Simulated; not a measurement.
## Geometry relaxation, with input and output: GaN

The run: geometry relaxation of GaN (P6₃mc, 4 atoms in the cell). Method and program: DFT PBE, scalar-relativistic, plane waves, PAW, no spin polarisation.

The structure derives from an entry of the Crystallography Open Database. Figures and captions count atoms from 1; the log counts them from 0 in places.

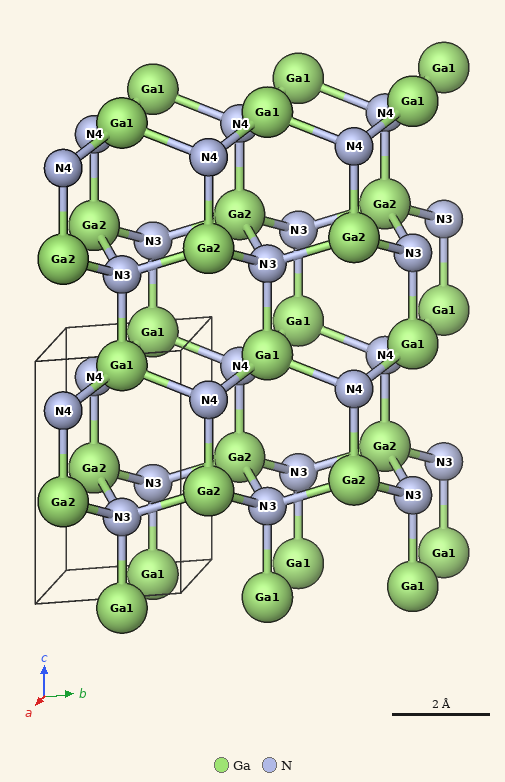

Fig. 1: The input geometry (ball-and-stick view of the cell of the calculation, repeated 2 × 3 × 2, seen slightly off an axis; atoms are numbered from 1 in the order of the input).

Input file:
```yaml
crystal:
  lattice:
    - [3.18, 0.0, 0.0]
    - [-1.59, 2.753960784, 0.0]
    - [0.0, 0.0, 5.166]
  atoms:
    - { symbol: Ga, position: [0.3333333333, 0.6666666667, 0.0] }
    - { symbol: Ga, position: [0.6666666667, 0.3333333333, 0.5] }
    - { symbol: "N", position: [0.3333333333, 0.6666666667, 0.375] }
    - { symbol: "N", position: [0.6666666667, 0.3333333333, 0.875] }
basis:
  ecutwfc: 420
  ecutrho_ratio: 4
kpoints:
  mp_grid: { grid: [10, 10, 6] }
hamiltonian:
  xc: pbe
scf:
  occupations: { method: gaussian, width: 0.05 }
output:
  forces: true
  stress: true
  eigenvalues: true
relax:
  f_tol: 0.01
  max_steps: 40
  cell: { stress_tol: 0.1, fix: [volume] }
```

Launch command:
```bash
dft run input.yaml --threads 4 --pin off --max-ram 10240MiB --backend cpu --events-out ev --progress --plain --runs-dir out
```

Output:
```
Engine: dft, aarch64-unknown-linux-gnu
Pseudopotentials: kind: paw
Pseudopotential: Ga, paw, valence charge 13, recommended cutoff 420 eV (normal), Ga.paw
Pseudopotential: N, paw, valence charge 5, recommended cutoff 420 eV (normal), N.paw
Functional definition: PBE
  parameter kappa = 0.804
  parameter beta = 0.06672455060314922
  exchange = pbe_x(kappa = kappa, mu = beta*pi^2/3)
  correlation = pbe_c(beta = beta)
Crystal: 4 atoms, lattice volume = 45.242 Å³
Basis set: ecut = 420 eV, 881 PW (Γ), exchange–correlation on 48×48×72 points (8 copies of the dense FFT grid, shifted against one another)
Bands: 22, of which v1, the nominal top of the filled ones, is band 18 counted from 1 (17 counted from 0)
Symmetry: 12 space group operations
Space group: P63mc (ITA 186), of the structure as read, at distance tolerance 3.6e-5 Å
k-points: 56 of 600 (time reversal used)
Non-local potential: Ga, projectors of the file, l = 0: 2, l = 1: 2, l = 2: 3, l = 3: 1
Non-local potential: N, projectors of the file, l = 0: 2, l = 1: 2, l = 2: 1
PAW form: soft (Blöchl's): semilocal exchange-correlation on the pseudo side does not see the compensation charge
PAW one-centre angular grid: Ga, 590 points (default); XC on 64 Gauss nodes
PAW one-centre angular grid: N, 110 points (default); XC on 64 Gauss nodes
Initial density: superposition of atomic densities (neutral atoms: chi_scale 0, normalization atom), corrected by the library's trained network
Initial wavefunctions: pseudopotential atomic-orbital guess
Functional: x = pbe(κ = 0.804, μ = 0.2195149727645171), c = pbe(β = 0.06672455060314922)
SCF iter   1: F=—  HF=-8335.795687 eV  |F-HF|=—  |Δ(HF+E_count)|=         —  Δρ=8.48e-4  dr2=1.84e-4  ethr=1.77e-3  ⟨swp⟩=5.0  Hψ=4906  notcnv=0
preconditioner: auto → Resta (q_TF=auto, 2.626 Å⁻¹)  ε∞=5.0  [insulator: Δε(μ)=1.958 eV  Ē_g=16.646 eV  σ=0.050 eV  W_gap=1.00  n_scr=22 (ndim 8)  ℏωp=33.1 eV  f_vac=0.008  D(μ)=0.00/eV (n_scr^D=0)  ε∞_Penn≈5.0]
SCF iter   2: F=—  HF=-8335.796295 eV  |F-HF|=—  |Δ(HF+E_count)|=   6.09e-4  Δρ=4.02e-4  dr2=2.57e-5  ethr=5.10e-7  ⟨swp⟩=2.1  Hψ=2697  notcnv=0
SCF iter   3: F=—  HF=-8335.796408 eV  |F-HF|=—  |Δ(HF+E_count)|=   1.13e-4  Δρ=1.87e-4  dr2=6.71e-6  ethr=7.14e-8  ⟨swp⟩=2.0  Hψ=2149  notcnv=0
SCF iter   4: F=—  HF=-8335.796435 eV  |F-HF|=—  |Δ(HF+E_count)|=   2.72e-5  Δρ=5.67e-5  dr2=9.70e-7  ethr=1.86e-8  ⟨swp⟩=2.0  Hψ=2214  notcnv=0
iter 5 did not close the SCF: its close was put off for the readings that it lacked (scf_convergence_deferred on its scf_iter line)
SCF iter   5: F=-8335.796438 eV  HF=-8335.796438 eV  |F-HF|=2.26e-7  |Δ(HF+E_count)|=   2.76e-6  Δρ=1.81e-5  dr2=9.19e-8  ethr=2.69e-9  ⟨swp⟩=2.0  Hψ=2226  notcnv=0
SCF iter   6: F=-8335.796438 eV  HF=-8335.796438 eV  |F-HF|=3.37e-9  |Δ(HF+E_count)|=   2.44e-7  Δρ=4.51e-6  dr2=8.33e-9  ethr=2.55e-10  ⟨swp⟩=2.0  Hψ=4594  notcnv=0
SCF 1 converged in 6 iterations: F = -8335.796438 eV  dr2 = 8.33e-9
  greatest PAW one-centre occupation: 0.995 electrons in one spin orbital (limit 2), on the Ga atom at site 0 (counted from 0), in its partial waves of l = 2
relax step   1: F+E_penalty+E_count = -8335.79643834 eV  Δ(F+E_penalty+E_count) = +0.000e0 eV  max|allowed force component| = 1.371e-1 eV/Å  Δτ_max = 0.0000 Å  P = +7.297 GPa  Ω = 45.242 Å³  fix = [volume]  reactions: volume +7.297 GPa  (6 SCF iters, dr2 threshold 1.00e-7 eV, accepted)
Basis set: ecut = 420 eV, 893 PW (Γ), exchange–correlation on 48×48×72 points (8 copies of the dense FFT grid, shifted against one another)
Initial density: handed on by an earlier stage of this run
Initial wavefunctions: those handed on with the density
iter 1 solved again at ethr=2.65e-8 eV; its pass at ethr=3.10e-3 eV (dr2=9.52e-6 eV) is discarded
SCF iter   1: F=—  HF=-8335.797403 eV  |F-HF|=—  |Δ(HF+E_count)|=         —  Δρ=2.63e-4  dr2=1.96e-5  ethr=2.65e-8  ⟨swp⟩=2.4  Hψ=6198  notcnv=0
eigensolver tolerance schedule calibrated: the retry pair's looser diagonalisation under-reported the residual by θ = 0.52 (0.10/decade); ethr = c·dr2/N_el runs at the constant in force after the calibration composes with the one it found (an armed cap, an earlier calibration), c = 9.7e-2
preconditioner: auto → Resta (q_TF=auto, 2.626 Å⁻¹)  ε∞=5.0  [insulator: Δε(μ)=1.959 eV  Ē_g=16.650 eV  σ=0.050 eV  W_gap=1.00  n_scr=22 (ndim 8)  ℏωp=33.1 eV  f_vac=0.008  D(μ)=0.00/eV (n_scr^D=0)  ε∞_Penn≈5.0]
SCF iter   2: F=—  HF=-8335.797394 eV  |F-HF|=—  |Δ(HF+E_count)|=   9.33e-6  Δρ=1.43e-4  dr2=5.97e-6  ethr=2.65e-8  ⟨swp⟩=3.0  Hψ=2353  notcnv=0
SCF iter   3: F=-8335.797392 eV  HF=-8335.797392 eV  |F-HF|=7.22e-8  |Δ(HF+E_count)|=   1.90e-6  Δρ=1.85e-5  dr2=1.14e-7  ethr=1.08e-9  ⟨swp⟩=3.0  Hψ=5008  notcnv=0
SCF 2 converged in 3 iterations: F = -8335.797392 eV  dr2 = 1.14e-7
relax step   2: F+E_penalty+E_count = -8335.79739218 eV  Δ(F+E_penalty+E_count) = -9.538e-4 eV  max|allowed force component| = 9.615e-2 eV/Å  Δτ_max = 0.0004 Å  P = +7.288 GPa  Ω = 45.242 Å³  fix = [volume]  reactions: volume +7.288 GPa  (3 SCF iters, dr2 threshold 4.00e-7 eV, accepted)
iter 1 solved again at ethr=1.43e-7 eV; its pass at ethr=3.10e-3 eV (dr2=5.16e-5 eV) is discarded
SCF iter   1: F=—  HF=-8335.798068 eV  |F-HF|=—  |Δ(HF+E_count)|=         —  Δρ=4.79e-4  dr2=5.97e-5  ethr=1.43e-7  ⟨swp⟩=2.1  Hψ=6145  notcnv=0
preconditioner: auto → Resta (q_TF=auto, 2.626 Å⁻¹)  ε∞=5.0  [insulator: Δε(μ)=1.962 eV  Ē_g=16.651 eV  σ=0.050 eV  W_gap=1.00  n_scr=22 (ndim 8)  ℏωp=33.1 eV  f_vac=0.009  D(μ)=0.00/eV (n_scr^D=0)  ε∞_Penn≈5.0]
SCF iter   2: F=—  HF=-8335.798051 eV  |F-HF|=—  |Δ(HF+E_count)|=   1.69e-5  Δρ=2.42e-4  dr2=1.67e-5  ethr=1.43e-7  ⟨swp⟩=2.0  Hψ=2178  notcnv=0
SCF iter   3: F=-8335.798048 eV  HF=-8335.798048 eV  |F-HF|=9.54e-8  |Δ(HF+E_count)|=   3.05e-6  Δρ=3.36e-5  dr2=3.58e-7  ethr=1.11e-9  ⟨swp⟩=3.6  Hψ=5994  notcnv=0
SCF 3 converged in 3 iterations: F = -8335.798048 eV  dr2 = 3.58e-7
  greatest PAW one-centre occupation: 0.995 electrons in one spin orbital (limit 2), on the Ga atom at site 1 (counted from 0), in its partial waves of l = 2
relax step   3: F+E_penalty+E_count = -8335.79804819 eV  Δ(F+E_penalty+E_count) = -6.560e-4 eV  max|allowed force component| = 2.532e-2 eV/Å  Δτ_max = 0.0022 Å  P = +7.287 GPa  Ω = 45.242 Å³  energy of the carried Pulay correction = -2.435e-17 eV  fix = [volume]  reactions: volume +7.287 GPa  (3 SCF iters, dr2 threshold 4.00e-7 eV, accepted)
iter 1 solved again at ethr=7.32e-8 eV; its pass at ethr=3.10e-3 eV (dr2=2.63e-5 eV) is discarded
SCF iter   1: F=—  HF=-8335.798141 eV  |F-HF|=—  |Δ(HF+E_count)|=         —  Δρ=3.71e-4  dr2=2.64e-5  ethr=7.32e-8  ⟨swp⟩=2.2  Hψ=6119  notcnv=0
preconditioner: auto → Resta (q_TF=auto, 2.626 Å⁻¹)  ε∞=5.0  [insulator: Δε(μ)=1.968 eV  Ē_g=16.651 eV  σ=0.050 eV  W_gap=1.00  n_scr=22 (ndim 8)  ℏωp=33.1 eV  f_vac=0.009  D(μ)=0.00/eV (n_scr^D=0)  ε∞_Penn≈5.0]
SCF iter   2: F=—  HF=-8335.798133 eV  |F-HF|=—  |Δ(HF+E_count)|=   8.38e-6  Δρ=1.89e-4  dr2=8.04e-6  ethr=7.32e-8  ⟨swp⟩=1.0  Hψ=1232  notcnv=0
SCF iter   3: F=—  HF=-8335.798132 eV  |F-HF|=—  |Δ(HF+E_count)|=   8.11e-7  Δρ=2.74e-5  dr2=3.18e-7  ethr=2.23e-8  ⟨swp⟩=2.2  Hψ=2172  notcnv=0
SCF iter   4: F=—  HF=-8335.798132 eV  |F-HF|=—  |Δ(HF+E_count)|=   2.20e-8  Δρ=1.56e-5  dr2=7.07e-8  ethr=1.11e-10  ⟨swp⟩=5.6  Hψ=5601  notcnv=0
SCF iter   5: F=-8335.798132 eV  HF=-8335.798132 eV  |F-HF|=4.08e-9  |Δ(HF+E_count)|=   6.56e-8  Δρ=4.07e-6  dr2=5.23e-9  ethr=1.11e-10  ⟨swp⟩=4.0  Hψ=4481  notcnv=0
SCF 4 converged in 5 iterations: F = -8335.798132 eV  dr2 = 5.23e-9
relax step   4: F+E_penalty+E_count = -8335.79813223 eV  Δ(F+E_penalty+E_count) = -8.404e-5 eV  max|allowed force component| = 1.299e-3 eV/Å  Δτ_max = 0.0016 Å  P = +7.290 GPa  Ω = 45.242 Å³  fix = [volume]  reactions: volume +7.290 GPa  (5 SCF iters, dr2 threshold 4.01e-8 eV, accepted)
Initial wavefunctions: pseudopotential atomic-orbital guess (no wavefunctions were taken with the density)
iter 1 solved again at ethr=2.15e-8 eV; its pass at ethr=3.10e-3 eV (dr2=7.73e-6 eV) is discarded
SCF iter   1: F=—  HF=-8335.797976 eV  |F-HF|=—  |Δ(HF+E_count)|=         —  Δρ=1.83e-4  dr2=3.24e-7  ethr=2.15e-8  ⟨swp⟩=3.0  Hψ=8618  notcnv=0
SCF iter   2: F=—  HF=-8335.798082 eV  |F-HF|=—  |Δ(HF+E_count)|=   1.06e-4  Δρ=9.27e-5  dr2=8.39e-8  ethr=9.00e-10  ⟨swp⟩=2.0  Hψ=1438  notcnv=0
SCF iter   3: F=—  HF=-8335.798120 eV  |F-HF|=—  |Δ(HF+E_count)|=   3.76e-5  Δρ=1.42e-6  dr2=5.08e-10  ethr=2.33e-10  ⟨swp⟩=2.1  Hψ=1459  notcnv=0
SCF iter   4: F=-8335.798120 eV  HF=-8335.798120 eV  |F-HF|=1.67e-10  |Δ(HF+E_count)|=  1.49e-10  Δρ=5.60e-7  dr2=1.05e-10  ethr=1.00e-12  ⟨swp⟩=4.2  Hψ=4562  notcnv=0
SCF 5 converged in 4 iterations: F = -8335.798120 eV  dr2 = 1.05e-10
relax step   5: F+E_penalty+E_count = -8335.79811971 eV  Δ(F+E_penalty+E_count) = +1.252e-5 eV  max|allowed force component| = 1.134e-3 eV/Å  Δτ_max = 0.0000 Å  P = +7.291 GPa  Ω = 45.242 Å³  fix = [volume]  reactions: volume +7.291 GPa  stress off target by 2.09e-2 GPa on what of the cell is left free  SCF on the basis re-selected at this cell (its energy is not comparable with the rows above)  (4 SCF iters)
```

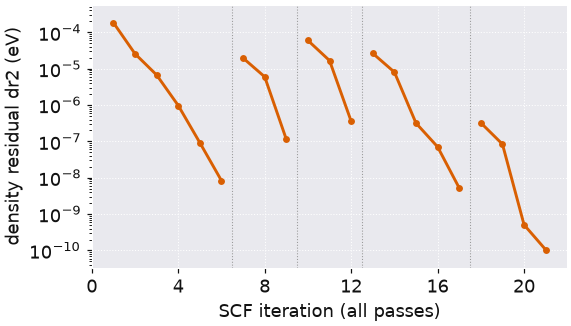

Fig. 2: Convergence of the self-consistent field: density residual dr2 against the SCF iteration. The dotted lines part the SCF passes of the relaxation: geometry steps, rejected trials and re-solves on a re-selected basis. The 5 passes take 3 to 6 iterations each, 21 in all.

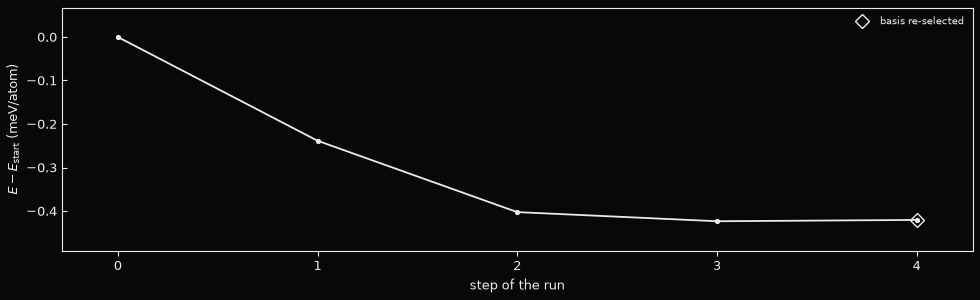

Fig. 3: Progress of the relaxation, step by step (the first geometry is step 0 here and step 1 in the log). After 3 geometry steps the energy has fallen by 0.4 meV per atom. Largest force component: 0.14 eV/Å at the start, 0.0011 eV/Å at the end. Pressure: 7.30 GPa at the start and 7.29 GPa at the end. The largest moves relative to the cell, 0.004 Å, are those of Ga1, Ga2, N3 and N4. By element the largest moves are Ga 0.004 Å, N 0.004 Å. Distances before and after: Ga1–N3 1.937 → 1.949 Å, Ga1–N4 1.946 → 1.942 Å. The space group stays P6_3mc (No. 186). A last SCF at the same geometry on a re-selected plane-wave basis shifts the energy by +0.0 meV per atom. (Atoms are counted from 1 in the order of the input.)

```
basis re-selected at this cell: Δ(F+E_penalty+E_count) = +1.252e-5 eV, ΔP = +0.001 GPa vs the last step (what re-selecting the basis moved, of the pressure what is left beyond the Pulay correction that the steps carried, after the strain that the cell walked since its last selection, with what the two solves' SCF thresholds leave and, on support functions, any second-order correction that the steps lacked; it is no measure of the basis error at this ecutwfc). This SCF's stress stands 2.09e-2 GPa from its target on what of the cell is left free (relax.cell.stress_tol is 1.00e-1 GPa) and its largest allowed force component is 1.13e-3 eV/Å (relax.f_tol is 1.00e-2 eV/Å): within both
SCF converged after 4 iterations
Free energy (F): -8335.798120 eV
Harris-Foulkes:  -8335.798120 eV  (|F-HF|=1.67e-10)
Internal energy: -8335.798120 eV  (E = F + TS)
E sigma→0 (E₀):  -8335.798120 eV
Fermi energy:    10.830662 eV
--- Per-component energies (eV) ---
  E_band       = -5.325173
  E_kinetic    = 495.398644
  E_local      = -3888.925073  (includes V_loc(G=0)·N_el)
  E_nonlocal   = 948.899841
  E_hartree    = 1791.420847
  E_xc         = -257.979447
  E_vxc        = -268.793182  (∫ρ·V_xc dr)
  E_paw        = -4240.759231  (= ΣΔE_a)
  E_vpaw       = -874.747244  (= ΣTr[D̂ρ^β])
  E_aug_tail   = 0.000076  (compensation charges beyond the density's cutoff)
  E_ewald      = -3183.853775
  E_smearing   = -0.000000  (= −TS)
  E_closure    = 0.000000  (closes the sum)
  Σ components = -8335.798120   (vs F -8335.798120, Δ=0.00e0)
--- Forces (eV/Å), atoms counted from 1 ---
  atom   1  Ga     0.00000000     0.00000000     0.00113303
  atom   2  Ga     0.00000000    -0.00000000     0.00113303
  atom   3  N     -0.00000000     0.00000000    -0.00113463
  atom   4  N      0.00000000    -0.00000000    -0.00113463
  max |Σ_I F_I| component: 3.21e-6 eV/Å
--- Stress (GPa, compression-positive) ---
        7.280339       0.000000       0.000000
       -0.000000       7.280339       0.000000
        0.000000       0.000000       7.311720
  P = ⅓ Tr σ = 7.2908 GPa (72.908 kbar)
--- Band table (eV; the first three rows and the last of 56) ---
  k-point 0: bands = ["-6.2153", "-5.2853", "-3.6489", "-3.6335", "-3.6335", "-3.5710", "-3.5710", "-3.3745", "-3.3745", "-3.2746", "-3.2746", "-2.0257", "2.7316", "8.8029", "8.8029", "9.8040", "9.8461", "9.8461", "11.8144", "14.1650", "19.0900", "19.8046"]
  k-point 1: bands = ["-6.1337", "-5.3174", "-3.6320", "-3.6320", "-3.6263", "-3.5776", "-3.5776", "-3.3653", "-3.3653", "-3.2790", "-3.2790", "-2.3101", "3.2434", "8.8696", "8.8696", "8.9972", "9.7733", "9.7733", "12.4928", "14.2192", "18.8966", "19.8360"]
  k-point 2: bands = ["-5.9163", "-5.4307", "-3.6257", "-3.6257", "-3.5941", "-3.5941", "-3.5330", "-3.3423", "-3.3423", "-3.2927", "-3.2927", "-2.8574", "4.4660", "7.5544", "9.0536", "9.0536", "9.5754", "9.5754", "13.4913", "14.3055", "18.4961", "18.9342"]
  k-point 55: bands = ["-5.1158", "-5.1158", "-3.5181", "-3.5181", "-3.4906", "-3.4906", "-3.3644", "-3.3644", "-3.3175", "-3.3175", "-1.6313", "-1.6313", "3.6467", "3.6467", "5.7748", "5.7748", "8.3262", "8.3262", "16.1120", "16.1120", "17.4354", "17.4354"]
--- Relaxed structure (4 steps of the walk, 4 accepted, 1 SCFs on fresh bases) ---
  F+E_penalty+E_count = -8335.79811971 eV   max|allowed force component| = 1.134e-3 eV/Å   (the final SCF, on the basis selected at the relaxed cell)
  cell:  # Å, volume = 45.2417 Å³
    - [3.1771213287505193, 5.331439501024352e-20, 3.77028566413278e-19]
    - [-1.5885606643752597, 2.7514677816033206, -1.8851428320663903e-19]
    - [6.124935767620124e-19, -5.235398389151755e-35, 5.175365681168259]
  atoms:
    - { symbol: Ga, position: [0.3333333333333333, 0.6666666666666666, -0.0008245947301662988] }
    - { symbol: Ga, position: [0.6666666666666666, 0.3333333333333333, 0.49917540526983367] }
    - { symbol: N, position: [0.3333333333333333, 0.6666666666666666, 0.37582459473016633] }
    - { symbol: N, position: [0.6666666666666666, 0.3333333333333333, 0.8758245947301663] }
```

Trajectory as extended XYZ (Å, eV, eV/Å), 5 frames, from step=1 to step=5:
```
4
Lattice="3.1800 0.0000 0.0000 -1.5900 2.7540 0.0000 0.0000 0.0000 5.1660" Properties=species:S:1:pos:R:3:forces:R:3 step=1 energy=-8335.79644 pressure_GPa=7.30
Ga    0.0000    1.8360    0.0000    0.0000   0.0000  -0.1371
Ga    1.5900    0.9180    2.5830    0.0000   0.0000  -0.1371
N     0.0000    1.8360    1.9372    0.0000   0.0000   0.1371
N     1.5900    0.9180    4.5202    0.0000   0.0000   0.1371
4
Lattice="3.1773 0.0000 0.0000 -1.5886 2.7516 0.0000 0.0000 0.0000 5.1749" Properties=species:S:1:pos:R:3:forces:R:3 step=2 energy=-8335.79739 pressure_GPa=7.29
Ga    0.0000    1.8344   -0.0004    0.0000   0.0000  -0.0961
Ga    1.5886    0.9172    2.5870    0.0000   0.0000  -0.0961
N     0.0000    1.8344    1.9410    0.0000   0.0000   0.0962
N     1.5886    0.9172    4.5284    0.0000   0.0000   0.0962
4
Lattice="3.1759 0.0000 0.0000 -1.5880 2.7504 0.0000 0.0000 0.0000 5.1792" Properties=species:S:1:pos:R:3:forces:R:3 step=3 energy=-8335.79805 pressure_GPa=7.29
Ga    0.0000    1.8336   -0.0027    0.0000   0.0000  -0.0249
Ga    1.5880    0.9168    2.5870    0.0000   0.0000  -0.0249
N     0.0000    1.8336    1.9449    0.0000   0.0000   0.0257
N     1.5880    0.9168    4.5345    0.0000   0.0000   0.0257
4
Lattice="3.1771 0.0000 0.0000 -1.5886 2.7515 0.0000 0.0000 0.0000 5.1754" Properties=species:S:1:pos:R:3:forces:R:3 step=4 energy=-8335.79813 pressure_GPa=7.29
Ga    0.0000    1.8343   -0.0043    0.0000   0.0000   0.0013
Ga    1.5886    0.9172    2.5834    0.0000   0.0000   0.0013
N     0.0000    1.8343    1.9450    0.0000   0.0000  -0.0013
N     1.5886    0.9172    4.5327    0.0000   0.0000  -0.0013
4
Lattice="3.1771 0.0000 0.0000 -1.5886 2.7515 0.0000 0.0000 0.0000 5.1754" Properties=species:S:1:pos:R:3:forces:R:3 step=5 energy=-8335.79812 pressure_GPa=7.29
Ga    0.0000    1.8343   -0.0043    0.0000   0.0000   0.0011
Ga    1.5886    0.9172    2.5834    0.0000   0.0000   0.0011
N     0.0000    1.8343    1.9450    0.0000   0.0000  -0.0011
N     1.5886    0.9172    4.5327    0.0000   0.0000  -0.0011
```

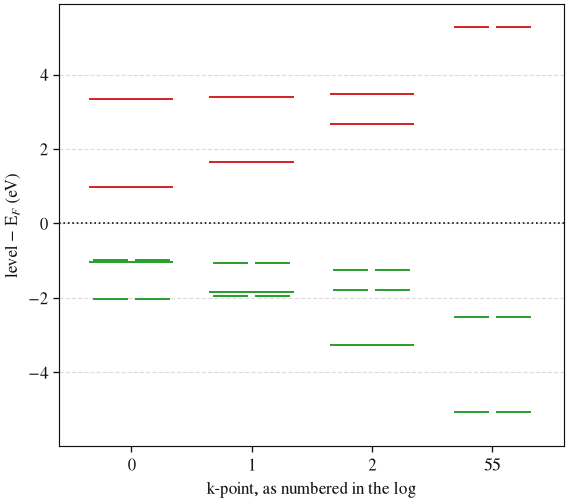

Fig. 4: Kohn–Sham levels near the Fermi level (dotted) at the few k-points that the log prints; levels within 0.02 eV of each other stand side by side. Among these points the highest filled and lowest empty levels are 1.97 eV apart, which is the gap on the mesh.

Summary:

| quantity | value |
| --- | --- |
| outcome | converged |
| space group (tolerance 0.01 Å) | P6₃mc (186) |
| electrons treated | 36 |
| free energy | −8335.7981 eV |
| Fermi energy | 10.831 eV |
| gap on the k-point mesh | 1.97 eV |
| pressure | 7.29 GPa |
| final volume | 45.24 Å³ |
| largest force (length of the vector) at the end | 0.001 eV/Å |
| final cell | a = 3.177 Å, b = 3.177 Å, c = 5.175 Å, α = 90.00°, β = 90.00°, γ = 120.00° |
| hardware | 4 threads of Arm Neoverse V2, 24 GiB of memory available, shared host |
| wall time | 5.9 s (CPU time 22 s) |
| peak memory | 0.41 GiB |

Notes:

The cell is under a pressure of 7.3 GPa at this level, so it is not at its volume of zero pressure.
